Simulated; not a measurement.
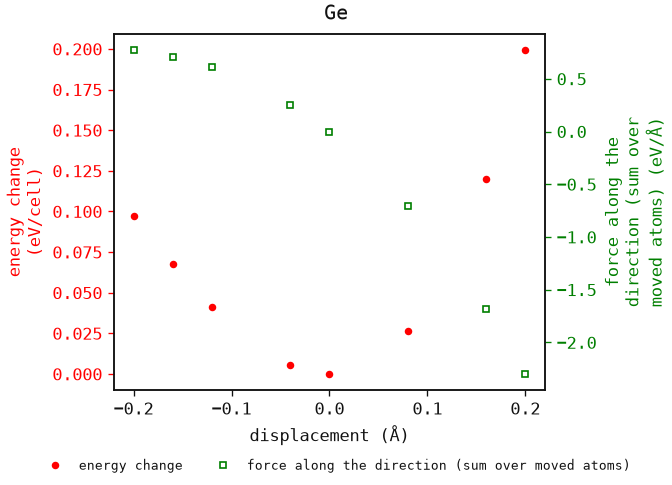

Plotted: energy change and force along the direction (sum over moved atoms) against displacement for Ge, space group Ia-3 (No. 206).

Structure:
```
CELL_PARAMETERS angstrom
-3.46966 3.46966 3.46966
3.46966 -3.46966 3.46966
3.46966 3.46966 -3.46966
ATOMIC_POSITIONS crystal
Ge 0.50000 0.00000 0.79584
Ge 0.79584 0.50000 0.00000
Ge 0.00000 0.79584 0.50000
Ge 0.70416 0.70416 0.70416
Ge 0.50000 0.00000 0.20416
Ge 0.20416 0.50000 0.00000
Ge 0.00000 0.20416 0.50000
Ge 0.29584 0.29584 0.29584
```

Method: one atom of a crystal moved along a line, all else fixed, by plane-wave density functional theory with PAW datasets, free energies less that of the undisturbed cell; scalar-relativistic. Level: PBEsol, no spin polarisation.

- wave cutoff: 420 eV
- k mesh: 8×8×8
- occupations: Gaussian
- smearing width: 0.15 eV
- k shift: (0, 0, 0) (mesh steps)
- start: relaxed
- moved atom: 1
- direction: (0.5774, 0.5774, −0.5774) (Cartesian unit vector)

### Is the starting structure at a minimum along this coordinate?

Yes: the energy rises on both sides of the starting structure, which is therefore a minimum along this path.

### How does the force along the direction (sum over moved atoms) vary with displacement?

It falls from 0.77 eV/Å at displacement −0.20 Å to −2.30 eV/Å at 0.20 Å, and changes sign near 0.00 Å.

### What does the calculation give for the harmonic force constant k (E = k x²/2 near the start)?

7.21 eV/Å².

Cost: 8 of the runs behind this (PBEsol single point; inputs of 8 atoms) needed 11 to 63 s of wall time each (median 44 s), on 2 threads of Arm Neoverse V2. Launch command: `dft run input.yaml --threads 2 --pin off --max-ram 5120MiB --backend cpu --events-out ev --progress --plain --runs-dir out`. The hosts were shared, and the program was a development build.
